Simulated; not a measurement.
Geometry relaxation of C

The run: geometry relaxation of C (slab, 6 atoms in the cell). Method and program: DFT PBE+D3(BJ), scalar-relativistic, plane waves, PAW, no spin polarisation.

The structure derives from an entry of the Crystallography Open Database. The input holds or restrains some coordinates. It belongs to a series of runs on one base structure; here: clean slab, lower half held. Figures and captions count atoms from 1; the log counts them from 0 in places.

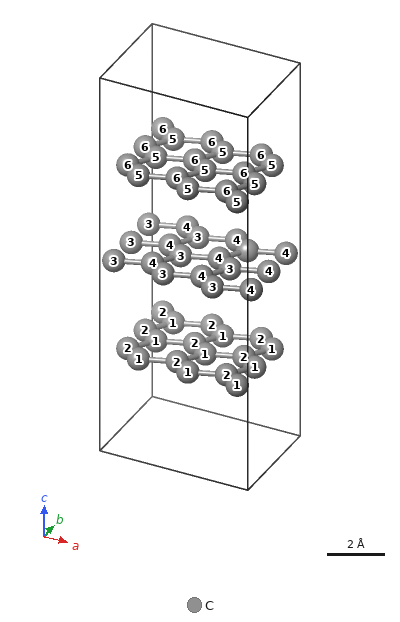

*The input geometry (ball-and-stick view of the 3 × 3 repeat of the cell, with the vacuum cut short, seen slightly off an axis; atoms are numbered from 1 in the order of the input). An atom can appear more than once, as a periodic image.*

Near neighbours in the periodic cell (some may lie outside the picture): C has 3 C at 1.42 Å.

**Results in brief**

```tsv
quantity	value
outcome	converged under the restraints of the input
electrons treated	24
free energy	−1506.3762 eV
work function, top face	4.27 eV
work function, bottom face	4.27 eV
Fermi energy	0.499 eV
gap on the k-point mesh	none (metallic)
final volume	125.15 Å³
work function (upper face)	4.27 eV
largest force (length of the vector) at the end, held atoms and coordinates included	0.006 eV/Å
hardware	1 thread of Arm Neoverse V2, 128 GiB of memory available, shared host
wall time	22 s
peak memory	0.36 GiB
```

**Notes**

Warnings of the run: the exchange-correlation potential is rough where the density is thin.

**The input**
```yaml
crystal:
  lattice:
    - [2.4656258795, 0.0, 0.0]
    - [-1.2328129398, 2.1341717714, 0.0]
    - [0.0, 0.0, 23.7842703295]
  atoms:
    - { symbol: C, position: [0.6666996624, 0.3333993247, 0.3573790527] }
    - { symbol: C, position: [0.3333003376, 0.6666006753, 0.3573790527] }
    - { symbol: C, position: [0.1666996624, 0.3333993247, 0.5] }
    - { symbol: C, position: [0.8333003376, 0.6666006753, 0.5] }
    - { symbol: C, position: [0.6666996624, 0.3333993247, 0.6426209473] }
    - { symbol: C, position: [0.3333003376, 0.6666006753, 0.6426209473] }
basis:
  ecutwfc: 420
kpoints:
  mp_grid: { grid: [12, 12, 1] }
hamiltonian:
  xc: pbe
  dispersion: d3bj
scf:
  occupations: { method: gaussian, width: 0.05 }
output:
  forces: true
  eigenvalues: true
  write_density: true
  write_potential: true
  elf: true
  volumetric_format: npy
relax:
  adjacent_minimum: "off"
  f_tol: 0.03
  max_steps: 70
  constraints: [{ sites: [0, 1] }]
efield:
  axis: 3
  dipole_correction: true
  ramp_width: 0.04
```

Launch command:
```bash
dft run input.yaml --threads 1 --pin off --max-ram 2560MiB --backend cpu --events-out ev --progress --plain --runs-dir out
```

**What the program printed**
```
Engine: dft, aarch64-unknown-linux-gnu
Pseudopotentials: kind: paw
Pseudopotential: C, paw, valence charge 4, recommended cutoff 420 eV (normal), C.paw
Functional definition: PBE
  parameter kappa = 0.804
  parameter beta = 0.06672455060314922
  exchange = pbe_x(kappa = kappa, mu = beta*pi^2/3)
  correlation = pbe_c(beta = beta)
Crystal: 6 atoms, lattice volume = 125.154 Å³
Basis set: ecut = 420 eV, 2353 PW (Γ), exchange–correlation on 36×36×320 points (8 copies of the dense FFT grid, shifted against one another)
Bands: 18, of which v1, the nominal top of the filled ones, is band 12 counted from 1 (11 counted from 0)
Symmetry: 4 space group operations
k-points: 43 of 144
Non-local potential: C, projectors of the file, l = 0: 2, l = 1: 2, l = 2: 1
PAW form: soft (Blöchl's): semilocal exchange-correlation on the pseudo side does not see the compensation charge
PAW one-centre angular grid: C, 110 points (default); XC on 64 Gauss nodes
Initial density: superposition of atomic densities (neutral atoms: chi_scale 0, normalization atom), corrected by the library's trained network
Initial wavefunctions: pseudopotential atomic-orbital guess
Functional: x = pbe(κ = 0.804, μ = 0.2195149727645171), c = pbe(β = 0.06672455060314922)
SCF iter   1: F=—  HF=-1506.374812 eV  |F-HF|=—  |Δ(HF+E_count)|=         —  Δρ=2.05e-3  dr2=5.38e-3  ethr=1.77e-3  p=0.000 e·Å  D=1.60e-13 V/Å  ΔV_dip=-0.00 eV  dr2_dipole=1.78e-7  V_vac-E_F(+/−)=4.48/4.48 eV  ⟨swp⟩=7.8  Hψ=4758  notcnv=0
efield: sawtooth ramp at fractional position 0.9800 (placed from the atoms, in the widest stretch of the axis that holds none; the zero of the levels goes with the place), width 0.0400; the density the first Hamiltonian is built on has a dipole p = 0.000 e·Å; the dipole correction subtracts the counter field D = 1.60e-13 V/Å, which shifts the + side's vacuum level by -0.00 eV against the − side's; the planar-averaged density in the ramp window peaks in size at 1.3e-5 e/Å³
preconditioner: auto → LDOS  [metal: Δε(μ)=0.000 eV  Ē_g=15.093 eV  σ=0.050 eV  W_gap=0.00  n_scr=14 (ndim 8)  ℏωp=16.3 eV  f_vac=0.563  D(μ)=0.63/eV (n_scr^D=6)  β→1.0]
SCF iter   2: F=—  HF=-1506.376429 eV  |F-HF|=—  |Δ(HF+E_count)|=   1.62e-3  Δρ=5.91e-4  dr2=1.36e-3  ethr=2.24e-5  p=-0.000 e·Å  D=-8.26e-6 V/Å  ΔV_dip=0.00 eV  dr2_dipole=3.87e-8  V_vac-E_F(+/−)=4.25/4.25 eV  ⟨swp⟩=3.1  Hψ=1922  notcnv=0  defer=48
SCF iter   3: F=—  HF=-1506.376603 eV  |F-HF|=—  |Δ(HF+E_count)|=   1.74e-4  Δρ=4.54e-4  dr2=1.77e-3  ethr=5.68e-6  p=-0.000 e·Å  D=-8.53e-6 V/Å  ΔV_dip=0.00 eV  dr2_dipole=1.54e-8  V_vac-E_F(+/−)=4.29/4.29 eV  ⟨swp⟩=2.1  Hψ=1507  notcnv=0  defer=46
SCF iter   4: F=—  HF=-1506.376296 eV  |F-HF|=—  |Δ(HF+E_count)|=   3.07e-4  Δρ=1.82e-4  dr2=2.66e-4  ethr=5.68e-6  p=-0.000 e·Å  D=-6.92e-6 V/Å  ΔV_dip=0.00 eV  dr2_dipole=7.19e-9  V_vac-E_F(+/−)=4.28/4.28 eV  ⟨swp⟩=1.8  Hψ=969  notcnv=0  defer=44
iter 5 did not close the SCF: its close was put off for the readings that it lacked (scf_convergence_deferred on its scf_iter line)
SCF iter   5: F=-1506.376238 eV  HF=-1506.376250 eV  |F-HF|=1.24e-5  |Δ(HF+E_count)|=   4.54e-5  Δρ=4.18e-5  dr2=1.36e-5  ethr=1.11e-6  p=-0.000 e·Å  D=-6.08e-6 V/Å  ΔV_dip=0.00 eV  dr2_dipole=3.56e-9  V_vac-E_F(+/−)=4.27/4.27 eV  ⟨swp⟩=1.9  Hψ=900  notcnv=0  defer=44
SCF iter   6: F=-1506.376248 eV  HF=-1506.376248 eV  |F-HF|=2.57e-8  |Δ(HF+E_count)|=   2.38e-6  Δρ=4.87e-6  dr2=9.43e-8  ethr=5.67e-8  p=-0.000 e·Å  D=-3.98e-6 V/Å  ΔV_dip=0.00 eV  dr2_dipole=1.68e-9  V_vac-E_F(+/−)=4.27/4.27 eV  ⟨swp⟩=16.6  Hψ=7000  notcnv=0
SCF 1 converged in 6 iterations: F = -1506.376248 eV  dr2 = 9.43e-8
  greatest PAW one-centre occupation: 0.673 electrons in one spin orbital (limit 2), on the C atom at site 3 (counted from 0), in its partial waves of l = 0
relax step   1: F+E_penalty+E_count = -1506.37624794 eV  Δ(F+E_penalty+E_count) = +0.000e0 eV  max|allowed force component| = 5.834e-3 eV/Å  Δτ_max = 0.0000 Å  (6 SCF iters, dr2 threshold 2.25e-5 eV, accepted)
Initial density: handed on by an earlier stage of this run
Initial wavefunctions: those handed on with the density
iter 1 solved again at ethr=4.15e-10 eV; its pass at ethr=3.10e-3 eV (dr2=9.96e-8 eV) is discarded
SCF iter   1: F=—  HF=-1506.376177 eV  |F-HF|=—  |Δ(HF+E_count)|=         —  Δρ=4.86e-6  dr2=9.99e-8  ethr=4.15e-10  p=-0.000 e·Å  D=-3.98e-6 V/Å  ΔV_dip=0.00 eV  dr2_dipole=1.69e-9  V_vac-E_F(+/−)=4.27/4.27 eV  ⟨swp⟩=1.0  Hψ=2580  notcnv=0
efield: sawtooth ramp at fractional position 0.9800 (handed on by an earlier solve), width 0.0400; the density the first Hamiltonian is built on has a dipole p = -0.000 e·Å; the dipole correction subtracts the counter field D = -3.98e-6 V/Å, which shifts the + side's vacuum level by +0.00 eV against the − side's; the planar-averaged density in the ramp window peaks in size at 6.7e-8 e/Å³
preconditioner: auto → LDOS  [metal: Δε(μ)=0.001 eV  Ē_g=15.066 eV  σ=0.050 eV  W_gap=0.01  n_scr=14 (ndim 8)  ℏωp=16.3 eV  f_vac=0.562  D(μ)=0.63/eV (n_scr^D=6)  β→1.0]
SCF iter   2: F=—  HF=-1506.376248 eV  |F-HF|=—  |Δ(HF+E_count)|=   7.13e-5  Δρ=6.87e-6  dr2=4.23e-7  ethr=4.15e-10  p=-0.000 e·Å  D=-2.28e-6 V/Å  ΔV_dip=0.00 eV  dr2_dipole=5.01e-10  V_vac-E_F(+/−)=4.27/4.27 eV  ⟨swp⟩=13.5  Hψ=6021  notcnv=0
iter 3 did not close the SCF: its close was put off until two iterations running show no level that it waits for move by more than its bar (scf_convergence_deferred on its scf_iter line)
SCF iter   3: F=-1506.376248 eV  HF=-1506.376248 eV  |F-HF|=1.72e-9  |Δ(HF+E_count)|=   4.75e-8  Δρ=1.12e-6  dr2=3.80e-9  ethr=4.15e-10  p=-0.000 e·Å  D=-1.92e-6 V/Å  ΔV_dip=0.00 eV  dr2_dipole=3.69e-10  V_vac-E_F(+/−)=4.27/4.27 eV  ⟨swp⟩=9.1  Hψ=5534  notcnv=0
SCF iter   4: F=-1506.376248 eV  HF=-1506.376248 eV  |F-HF|=1.40e-10  |Δ(HF+E_count)|=   4.51e-9  Δρ=2.16e-7  dr2=3.18e-10  ethr=1.58e-11  p=-0.000 e·Å  D=-1.13e-6 V/Å  ΔV_dip=0.00 eV  dr2_dipole=1.31e-10  V_vac-E_F(+/−)=4.27/4.27 eV  ⟨swp⟩=7.3  Hψ=4638  notcnv=0
SCF 2 converged in 4 iterations: F = -1506.376248 eV  dr2 = 3.18e-10
relax step   2: F+E_penalty+E_count = -1506.37624800 eV  Δ(F+E_penalty+E_count) = -6.231e-8 eV  max|allowed force component| = 5.771e-3 eV/Å  Δτ_max = 0.0000 Å  (4 SCF iters, accepted)
```

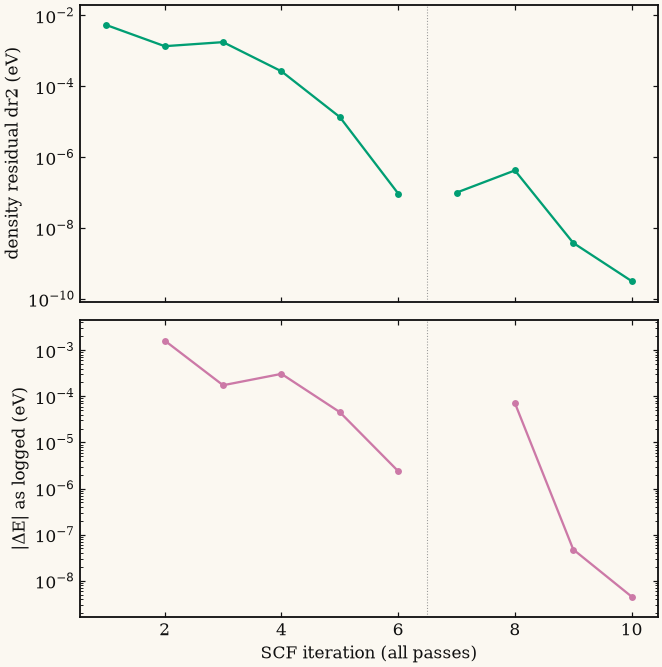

*Convergence of the self-consistent field: density residual dr2 and size of the energy change against the SCF iteration. The dotted lines part the SCF passes of the relaxation: geometry steps, rejected trials and re-solves on a re-selected basis.*

The passes take 6 and 4 iterations.

```
WARN: The output density's exchange-correlation potential varies sharply where the density is thin. Do not read a vacuum level from v_tot or v_xc, or from such a field of the output density. On a cell that repeats whose density bears no net charge and no dipole along the vacuum's axis use v_es (v_loc + v_h of the components); under efield.dipole_correction with no amplitude use v_es + v_field, which holds any external_charges[].barrier, or the levels of the report's work_function block, which leave it out; under a non-zero efield.amplitude the vacuum is tilted and has no level; on a cell that repeats and bears such a dipole with no correction it is tilted too, and efield.dipole_correction with no amplitude gives each side of its ramp a level where efield: is served; in a cell that repeats whose density bears a net charge (total_charge, or a fill off its count) it is curved and has none; of a slab under crystal.periodic whose density bears no net charge use v_es, which has a level on each side, short of where the two are joined; of another it falls or rises all the way out and has none; of a slab beside external_charges read slab_vacuum_level instead, which it has where they leave it neutral. The grid or the basis barely resolves most such structure, and the values can differ between equally converged runs; as a rule a tighter scf.convergence.dr2_threshold does not remove it. Where the density itself ripples (under the LDA too) a higher basis.ecutwfc lessens it. The files hold the spikes' plane waves up to the density's cutoff. Files: v_tot_of_output_density and the like, and their columns of v_z.tsv (output.write_potential); v_xc_of_output_density and the like, and their columns of v_comp_z.tsv (output.write_potential_components). Measured: with its Gaussian average of σ = 0.25 Å subtracted twice, the exchange-correlation potential is over 0.1 eV at 45 of the grid points where the equally averaged density (valence and model cores) is under 1e-3 e/Å³, and 0.225 eV at the most among them, at an averaged density of 4.0e-8 e/Å³. The input density's (outcome.potential() and, of a run that writes arrays, v_tot and v_xc) is over 0.1 eV, so measured, at 4 points of its own thin density, 0.105 eV at the most. See output.write_potential in the manual, Limitations
SCF converged after 4 iterations
Free energy (F): -1506.376248 eV
Harris-Foulkes:  -1506.376248 eV  (|F-HF|=1.40e-10)
Internal energy: -1506.375464 eV  (E = F + TS)
E sigma→0 (E₀):  -1506.375856 eV
Entropy (-TS):   -0.000784 eV (-0.131 meV/atom)
Fermi energy:    0.499038 eV
Dipole field:    D = 0.000018 V/Å  (p = 0.000013 e·Å, saw-weighted, corrected)
Work function:   Φ+ = 4.2717 eV   Φ− = 4.2721 eV
Levels:          The Fermi level and band energies are counted from a zero that moves with the ramp; work functions are not
--- Per-component energies (eV) ---
  E_band       = -207.424055
  E_kinetic    = 545.484056
  E_local      = -14699.687468  (includes V_loc(G=0)·N_el)
  E_nonlocal   = 163.820493
  E_hartree    = 7090.185844
  E_xc         = -288.009278
  E_vxc        = -356.584540  (∫ρ·V_xc dr)
  E_paw        = -596.070045  (= ΣΔE_a)
  E_vpaw       = -40.828470  (= ΣTr[D̂ρ^β])
  E_aug_tail   = 0.000045  (compensation charges beyond the density's cutoff)
  E_efield     = 0.000000  (sawtooth field / dipole correction)
  E_vefield    = 0.000000  (∫n·V_field dr)
  E_ewald      = 6278.682937
  E_disp       = -0.782048  (pairwise vdW)
  E_smearing   = -0.000784  (= −TS)
  E_closure    = 0.000000  (closes the sum)
  Σ components = -1506.376248   (vs F -1506.376248, Δ=0.00e0)
--- Forces (eV/Å), atoms counted from 1 ---
  atom   1  C      0.00000000    -0.00578188    -0.00138190
  atom   2  C     -0.00000000     0.00578188    -0.00138190
  atom   3  C      0.00000000    -0.00570666    -0.00000064
  atom   4  C     -0.00000000     0.00570666    -0.00000064
  atom   5  C      0.00000000    -0.00577092     0.00138257
  atom   6  C     -0.00000000     0.00577092     0.00138257
  max |Σ_I F_I| component: 6.79e-8 eV/Å
--- Band table (eV; the first three rows and the last of 43) ---
  k-point 0: bands = ["-19.1191", "-19.0232", "-18.9239", "-7.7488", "-7.1321", "-6.4436", "-2.5473", "-2.5382", "-2.5304", "-2.5281", "-2.5238", "-2.5209", "3.9813", "4.1743", "5.0045", "5.9948", "5.9972", "7.6822"]
  k-point 1: bands = ["-18.9540", "-18.8591", "-18.7608", "-7.5492", "-6.9359", "-6.2519", "-3.1869", "-3.1802", "-3.1689", "-2.8880", "-2.8779", "-2.8626", "4.2020", "4.3970", "5.2293", "6.2019", "6.2208", "7.8976"]
  k-point 2: bands = ["-18.4605", "-18.3685", "-18.2731", "-6.9548", "-6.3525", "-5.6825", "-4.8372", "-4.8202", "-4.7992", "-3.6850", "-3.6733", "-3.6564", "4.8637", "5.0642", "5.9034", "6.8211", "6.8906", "8.5244"]
  k-point 42: bands = ["-14.8104", "-14.7413", "-14.6692", "-10.0766", "-10.0297", "-9.9788", "-8.4926", "-8.4596", "-8.4229", "-2.6978", "-2.2454", "-1.7692", "2.9328", "3.3159", "3.7193", "9.8338", "9.9650", "10.7013"]
--- Relaxed structure (2 steps of the walk, 2 accepted, 0 SCFs on fresh bases) ---
  F+E_penalty+E_count = -1506.37624800 eV   max|allowed force component| = 5.771e-3 eV/Å
  atoms:
    - { symbol: C, position: [0.66669966235, 0.33339932470000005, 0.3573790527] }
    - { symbol: C, position: [0.33330033765, 0.6666006753, 0.3573790527] }
    - { symbol: C, position: [0.16669966235, 0.3333993247, 0.5] }
    - { symbol: C, position: [0.8333003376499999, 0.6666006753000001, 0.5] }
    - { symbol: C, position: [0.66669966235, 0.33339932470000005, 0.6426209473] }
    - { symbol: C, position: [0.33330033765, 0.6666006753, 0.6426209473] }
```

**Trajectory as extended XYZ (Å, eV, eV/Å), 2 frames, from step=1 to step=2**
```
6
Lattice="2.4656 0.0000 0.0000 -1.2328 2.1342 0.0000 0.0000 0.0000 23.7843" Properties=species:S:1:pos:R:3:forces:R:3 step=1 energy=-1506.37625
C     1.2328    0.7115    8.5000    0.0000  -0.0057  -0.0014
C     0.0000    1.4226    8.5000    0.0000   0.0057  -0.0014
C     0.0000    0.7115   11.8921    0.0000  -0.0058   0.0000
C     1.2328    1.4226   11.8921    0.0000   0.0058   0.0000
C     1.2328    0.7115   15.2843    0.0000  -0.0057   0.0014
C     0.0000    1.4226   15.2843    0.0000   0.0057   0.0014
6
Lattice="2.4656 0.0000 0.0000 -1.2328 2.1342 0.0000 0.0000 0.0000 23.7843" Properties=species:S:1:pos:R:3:forces:R:3 step=2 energy=-1506.37625
C     1.2328    0.7115    8.5000    0.0000  -0.0058  -0.0014
C     0.0000    1.4226    8.5000    0.0000   0.0058  -0.0014
C     0.0000    0.7115   11.8921    0.0000  -0.0057   0.0000
C     1.2328    1.4226   11.8921    0.0000   0.0057   0.0000
C     1.2328    0.7115   15.2843    0.0000  -0.0058   0.0014
C     0.0000    1.4226   15.2843    0.0000   0.0058   0.0014
```

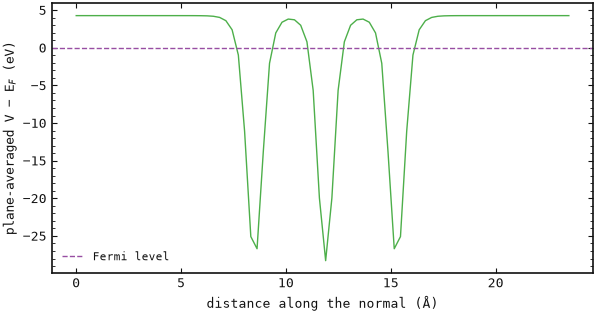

*Plane average of the electrostatic potential energy of an electron across the cell, from the Fermi level.*

The vacuum level lies 4.27 eV above the Fermi level.

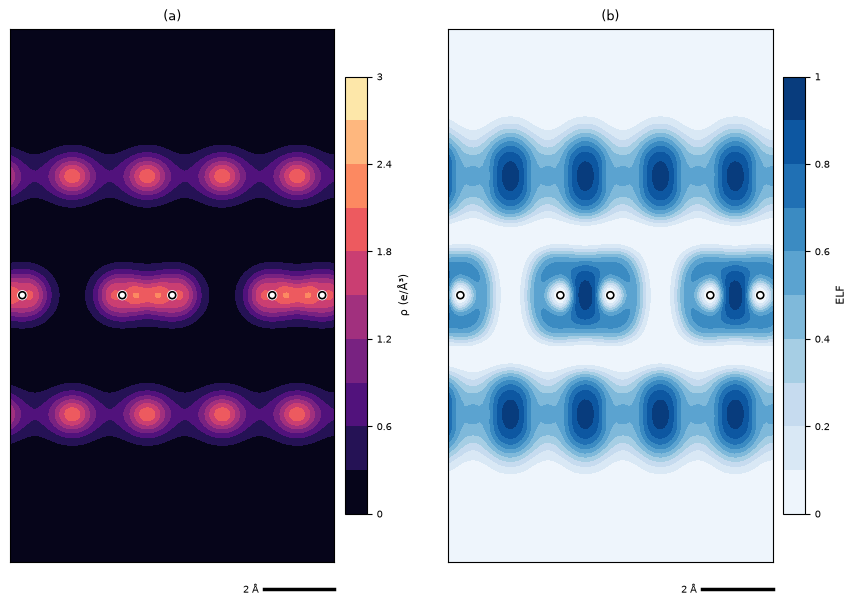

*(a) valence electron density; (b) electron localisation function on the (110) plane of the calculation cell, a cut from vacuum to vacuum. Circles mark the nuclei in the plane (C).*

Atoms in the plane: C. C–C (1.42 Å): ρ at the midpoint is about 2 e/Å³; the ELF peaks at about 0.95 between the atoms, as expected for localised, shared-pair bonding. The density dies away to nearly zero in the vacuum. In a PAW calculation such maps are meaningful between the atoms, not at the nuclei.

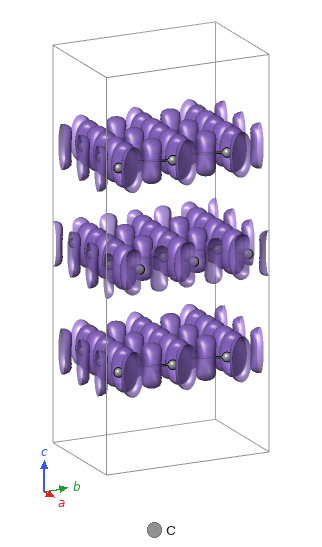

*Isosurface of the ELF at 0.75 (purple), seen slightly off an axis. Only the valence region is drawn (cores and ρ < 0.01 e/Å³ removed). Sticks mark near contacts.*

Profiles from the grid: C–C (1.42 Å): the ELF peaks at about 0.95 between the atoms, which marks a covalent bond.
